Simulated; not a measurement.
System: PtTe, space group R-3m (No. 166), 4 atoms in the primitive cell, relaxed with r2SCAN+rVV10.

```cif
data_structure
_symmetry_space_group_name_H-M 'P 1'
_symmetry_Int_Tables_number 1
_cell_length_a 7.0982
_cell_length_b 7.0982
_cell_length_c 7.0982
_cell_angle_alpha 32.447
_cell_angle_beta 32.447
_cell_angle_gamma 32.447
_cell_volume 91.53
loop_
_atom_site_label
_atom_site_type_symbol
_atom_site_fract_x
_atom_site_fract_y
_atom_site_fract_z
_atom_site_occupancy
Te1 Te 0.59778 0.59778 0.59778 1
Te2 Te 0.40222 0.40222 0.40222 1
Pt1 Pt 0.86991 0.86991 0.86991 1
Pt2 Pt 0.13009 0.13009 0.13009 1
```

PBE, built-in PAW set, no spin polarisation, no spin-orbit coupling, 8×8×8 k mesh, 420 eV cutoff, Fermi-Dirac smearing of 0.02 eV.

Predict the main features of the band structure. The path is Γ–T–H2|H0–L–Γ–S0|S2–F–Γ.

A metal: 4 bands cross the Fermi level along this path. Bands cross the Fermi level on Γ–T, T–H2, H0–L, L–Γ, Γ–S0 and F–Γ, and not on S2–F. At T the nearest levels lie 1.66 eV below and 1.22 eV above the Fermi level.

Spin-orbit coupling is left out, which matters for Pt and Te. The cell is at 4 GPa in this functional. Bands are joined in order of energy, so crossings between the computed points show as kinks or gaps. In reduced coordinates of the cell that was run, L is (0.5, 0, 0) and F is (0.5, 0.5, 0).

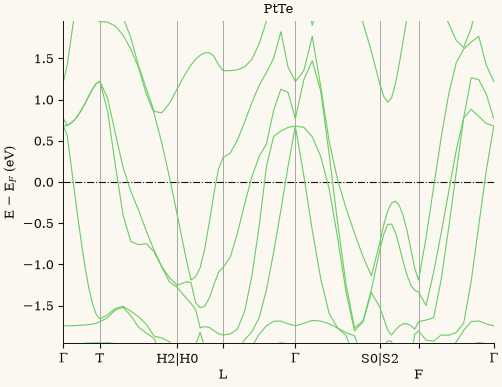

Band structure. Energies are counted from the Fermi level.

Time and hardware: the PBE band structure behind this (4 atoms in its input) needed 10 s of wall time on 2 threads of Arm Neoverse V2. The command was `dft run input.yaml --threads 2 --pin off --max-ram 2211MiB --backend cpu --events-out ev --progress --plain --runs-dir out`. The host was shared, and the program was a development build.
